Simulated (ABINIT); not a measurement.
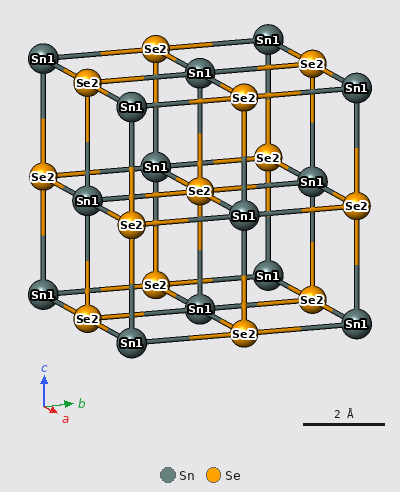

The structure as given in the input (ball-and-stick view of the cell 4 times as large as that of the calculation, set on its symmetry axes, seen slightly off an axis; atoms are numbered from 1 in the order of the input).

# Run report: SnSe, G0W0 calculation (part 1 of 3)

The run: G0W0 calculation of SnSe (Fm-3m, 2 atoms in the cell). Method and program: Kohn-Sham DFT of a periodic cell, LDA, PseudoDojo NC SR LDA v0.4.1 standard, G0W0, no spin polarisation (ABINIT 10.8.3).

The structure derives from an entry of the Crystallography Open Database.

## Output
```
.Version 10.8.3 of ABINIT
 DATASET    1 : space group Fm -3 m (#225); Bravais cF (face-center cubic)
================================================================================
 Values of the parameters that define the memory need for DATASET  1.
     intxc =       0    ionmov =       0      iscf =       7    lmnmax =       6
     lnmax =       6     mgfft =      48  mpssoang =       3    mqgrid =    3001
     natom =       2  nloc_mem =       1    nspden =       1   nspinor =       1
    nsppol =       1      nsym =      48    n1xccc =    2501    ntypat =       2
    occopt =       1   xclevel =       1
       mpw =        4520          nfft =      110592          nkpt =           8
================================================================================
================================================================================

 DATASET    2 : space group Fm -3 m (#225); Bravais cF (face-center cubic)
================================================================================
 Values of the parameters that define the memory need for DATASET  2.
     intxc =       0    ionmov =       0      iscf =      -2    lmnmax =       6
     lnmax =       6     mgfft =      48  mpssoang =       3    mqgrid =    3001
     natom =       2  nloc_mem =       1    nspden =       1   nspinor =       1
    nsppol =       1      nsym =      48    n1xccc =    2501    ntypat =       2
    occopt =       1   xclevel =       1
       mpw =        4520          nfft =      110592          nkpt =           8
================================================================================
================================================================================

 DATASET    3 : space group Fm -3 m (#225); Bravais cF (face-center cubic)
================================================================================
 Values of the parameters that define the memory need for DATASET  3.
     intxc =       0    ionmov =       0      iscf =       7    lmnmax =       6
     lnmax =       6     mgfft =      36  mpssoang =       3    mqgrid =    3001
     natom =       2  nloc_mem =       1    nspden =       1   nspinor =       1
    nsppol =       1      nsym =      48    n1xccc =    2501    ntypat =       2
    occopt =       1   xclevel =       1
       mpw =        2120          nfft =       46656          nkpt =           8
================================================================================
================================================================================

 DATASET    4 : space group Fm -3 m (#225); Bravais cF (face-center cubic)
================================================================================
 Values of the parameters that define the memory need for DATASET  4.
     intxc =       0    ionmov =       0      iscf =       7    lmnmax =       6
     lnmax =       6     mgfft =      48  mpssoang =       3    mqgrid =    3001
     natom =       2  nloc_mem =       1    nspden =       1   nspinor =       1
    nsppol =       1      nsym =      48    n1xccc =    2501    ntypat =       2
    occopt =       1   xclevel =       1
       mpw =        4520          nfft =      110592          nkpt =           8
================================================================================
================================================================================

--------------------------------------------------------------------------------
------------- Echo of variables that govern the present computation ------------
--------------------------------------------------------------------------------
 -outvars: echo values of preprocessed input variables --------
            acell      8.0441537124E+00  8.0441537124E+00  8.0441537124E+00 Bohr
              amu      1.18710000E+02  7.89600000E+01
           diemac      6.00000000E+00
             ecut1     4.00000000E+01 Hartree
             ecut2     4.00000000E+01 Hartree
             ecut3     2.40000000E+01 Hartree
             ecut4     4.00000000E+01 Hartree
          ecuteps1     0.00000000E+00 Hartree
          ecuteps2     0.00000000E+00 Hartree
          ecuteps3     6.00000000E+00 Hartree
          ecuteps4     6.00000000E+00 Hartree
         ecutsigx1     0.00000000E+00 Hartree
         ecutsigx2     0.00000000E+00 Hartree
         ecutsigx3     0.00000000E+00 Hartree
         ecutsigx4     4.00000000E+01 Hartree
          ecutwfn1     0.00000000E+00 Hartree
          ecutwfn2     0.00000000E+00 Hartree
          ecutwfn3     2.40000000E+01 Hartree
          ecutwfn4     4.00000000E+01 Hartree
           getden1          0
           getden2          1
           getden3          0
           getden4          1
           getscr1          0
           getscr2          0
           getscr3          0
           getscr4          3
           getwfk1          0
           getwfk2          0
           getwfk3          2
           getwfk4          2
             iscf1          7
             iscf2         -2
             iscf3          7
             iscf4          7
              ixc           7
           jdtset        1    2    3    4
         kptrlatt        4    0    0      0    4    0      0    0    4
          kptrlen      3.21766149E+01
            natom           2
            nband1         15
            nband2        186
            nband3        170
            nband4        170
           nbdbuf1          0
           nbdbuf2         16
           nbdbuf3          0
           nbdbuf4          0
           ndtset           4
          nfreqim1         -1
          nfreqim2         -1
          nfreqim3          0
          nfreqim4         -1
            ngfft1         48      48      48
            ngfft2         48      48      48
            ngfft3         36      36      36
            ngfft4         48      48      48
             nkpt           8
           npweps1          0
           npweps2          0
           npweps3        259
           npweps4        259
          npwsigx1          0
          npwsigx2          0
          npwsigx3          0
          npwsigx4       4477
            nstep1         80
            nstep2        120
            nstep3         80
            nstep4         80
             nsym          48
           ntypat           2
        optdriver1          0
        optdriver2          0
        optdriver3          3
        optdriver4          4
          ppmodel1          1
          ppmodel2          1
          ppmodel3          2
          ppmodel4          2
           prtden1          1
           prtden2          0
           prtden3          1
           prtden4          1
        prtebands           0
           prteig           0
            prtwf1          0
            prtwf2          1
            prtwf3          1
            prtwf4          1
            rprim      0.0000000000E+00  7.0710678120E-01  7.0710678120E-01
                       7.0710678120E-01  0.0000000000E+00  7.0710678120E-01
                       7.0710678120E-01  7.0710678120E-01  0.0000000000E+00
          spgroup         225
           tolvrs1     1.00000000E-12
           tolvrs2     0.00000000E+00
           tolvrs3     0.00000000E+00
           tolvrs4     0.00000000E+00
           tolwfr1     0.00000000E+00
           tolwfr2     1.00000000E-12
           tolwfr3     0.00000000E+00
           tolwfr4     0.00000000E+00
            typat      1  2
           xangst      0.0000000000E+00  0.0000000000E+00  0.0000000000E+00
                       3.0100000000E+00  3.0100000000E+00  3.0100000000E+00
            xcart      0.0000000000E+00  0.0000000000E+00  0.0000000000E+00
                       5.6880756390E+00  5.6880756390E+00  5.6880756390E+00
             xred      0.0000000000E+00  0.0000000000E+00  0.0000000000E+00
                       5.0000000000E-01  5.0000000000E-01  5.0000000000E-01
            znucl       50.00000   34.00000

================================================================================

 chkinp: Checking input parameters for consistency, jdtset=   1.

 chkinp: Checking input parameters for consistency, jdtset=   2.

 chkinp: Checking input parameters for consistency, jdtset=   3.

 chkinp: Checking input parameters for consistency, jdtset=   4.

================================================================================
== DATASET  1 ==================================================================

--- !DatasetInfo
iteration_state: {dtset: 1, }
dimensions: {natom: 2, nkpt: 8, mband: 15, nsppol: 1, nspinor: 1, nspden: 1, mpw: 4520, }
cutoff_energies: {ecut:  40.0, pawecutdg:  -1.0, }
electrons: {nelect:   3.00000000E+01, charge:   0.00000000E+00, occopt:   1.00000000E+00, tsmear:   1.00000000E-02, }
meta: {optdriver: 0, ionmov: 0, optcell: 0, iscf: 7, paral_kgb: 0, }
...

 Exchange-correlation functional for the present dataset will be:
  LDA: Perdew-Wang 92 LSD fit to Ceperley-Alder data - ixc=7
  J.P.Perdew and Y.Wang, PRB 45, 13244 (1992)

 Real(R)+Recip(G) space primitive vectors, cartesian coordinates (Bohr,Bohr^-1):
 R(1)=  0.0000000  5.6880756  5.6880756  G(1)= -0.0879032  0.0879032  0.0879032
 R(2)=  5.6880756  0.0000000  5.6880756  G(2)=  0.0879032 -0.0879032  0.0879032
 R(3)=  5.6880756  5.6880756  0.0000000  G(3)=  0.0879032  0.0879032 -0.0879032
 Unit cell volume ucvol=  3.6806632E+02 bohr^3
 Angles (23,13,12)=  6.00000000E+01  6.00000000E+01  6.00000000E+01 degrees

 getcut: wavevector=  0.0000  0.0000  0.0000  ngfft=  48  48  48
         ecut(hartree)=     40.000   => boxcut(ratio)=   2.09588

--- Pseudopotential description ------------------------------------------------
- pspini: atom type   1  psp file is ./Sn.upf
  50.00000  14.00000  180309                  znucl, zion, pspdat
12 -1012 2 -1 1608                            pspcod,pspxc,lmax,lloc,mmax
     nproj     2     2     2

- pspini: atom type   2  psp file is ./Se.upf
  34.00000  16.00000  180309                  znucl, zion, pspdat
12 -1012 2 -1 1198                            pspcod,pspxc,lmax,lloc,mmax
     nproj     2     2     2

   1.82573548E+03                                ecore*ucvol(ha*bohr**3)
--------------------------------------------------------------------------------

================================================================================

--- !BeginCycle
iteration_state: {dtset: 1, }
solver: {iscf: 7, nstep: 80, nline: 4, wfoptalg: 0, }
tolerances: {tolvrs: 1.00E-12, }
...

     iter   Etot(hartree)      deltaE(h)  residm     vres2
 ETOT  1  -196.08044766273    -1.961E+02 1.119E+00 1.002E+03
 ETOT  2  -199.63125125759    -3.551E+00 1.360E-01 1.107E+03
 ETOT  3  -199.77151333020    -1.403E-01 1.656E-02 1.914E+02
 ETOT  4  -199.78555502583    -1.404E-02 1.573E-03 7.356E+01
 ETOT  5  -199.79044932023    -4.894E-03 5.887E-05 2.233E+01
 ETOT  6  -199.79272833545    -2.279E-03 1.298E-04 1.152E+00
 ETOT  7  -199.79284974187    -1.214E-04 1.589E-05 3.973E-02
 ETOT  8  -199.79285690755    -7.166E-06 1.170E-05 2.388E-03
 ETOT  9  -199.79285817262    -1.265E-06 2.099E-06 7.983E-06
 ETOT 10  -199.79285852267    -3.500E-07 1.866E-06 2.190E-07
 ETOT 11  -199.79285864734    -1.247E-07 2.856E-07 1.359E-07
 ETOT 12  -199.79285869197    -4.463E-08 2.598E-07 3.425E-08
 ETOT 13  -199.79285870800    -1.603E-08 3.773E-08 2.855E-09
 ETOT 14  -199.79285871375    -5.748E-09 3.456E-08 6.680E-09
 ETOT 15  -199.79285871584    -2.088E-09 4.939E-09 4.647E-09
 ETOT 16  -199.79285871658    -7.446E-10 4.537E-09 8.677E-09
 ETOT 17  -199.79285871685    -2.623E-10 6.458E-10 2.960E-09
 ETOT 18  -199.79285871694    -9.433E-11 5.931E-10 1.963E-09
 ETOT 19  -199.79285871697    -3.033E-11 8.447E-11 6.669E-10
 ETOT 20  -199.79285871699    -2.012E-11 7.740E-11 3.377E-10
 ETOT 21  -199.79285871698     6.423E-12 1.106E-11 6.995E-11
 ETOT 22  -199.79285871700    -2.069E-11 1.006E-11 7.777E-12
 ETOT 23  -199.79285871701    -1.933E-12 1.452E-12 1.518E-12
 ETOT 24  -199.79285871700     9.777E-12 1.311E-12 1.193E-13

 At SCF step   24       vres2   =  1.19E-13 < tolvrs=  1.00E-12 =>converged.

 Cartesian components of stress tensor (hartree/bohr^3)
  sigma(1 1)=  1.62284034E-04  sigma(3 2)=  0.00000000E+00
  sigma(2 2)=  1.62284034E-04  sigma(3 1)=  0.00000000E+00
  sigma(3 3)=  1.62284034E-04  sigma(2 1)=  0.00000000E+00
```

A run of the ABINIT calculation behind this (2 atoms in its input) took 1.9 min (wall time) on 4 MPI ranks of AMD EPYC 7R43 (Zen 3). The command was `mpirun --bind-to none -np 4 abinit run.abi > log 2>&1`. The host was shared with other jobs.
